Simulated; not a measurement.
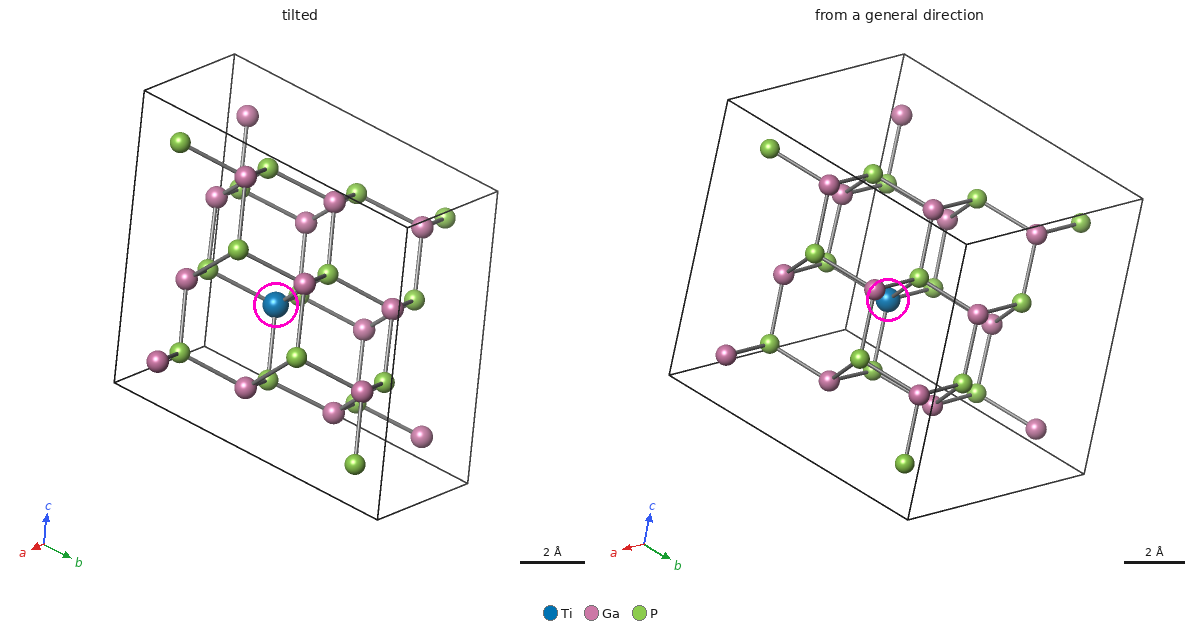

This ball-and-stick model is shown slightly off an axis and from a general direction. One supercell is framed, with atoms on its boundary repeated. The host is GaP, in a cell of 32 sites, and the cell carries a charge of -1. A ring marks the defect's site.

Question: Which defect is modelled here, and what are its neighbours?

Answer: Titanium on a gallium site (a substitutional impurity). It is bonded to four P in a tetrahedral arrangement at about 2.4 Å.

The atoms were relaxed in the host's cell with DFT r2SCAN, scalar-relativistic, plane waves, PAW.

Time and hardware: the r2SCAN relaxation behind this took 3.6 min (wall time) on 8 threads of Intel Xeon at 2.5 GHz (Skylake/Cascade Lake). Shared machine; development build.
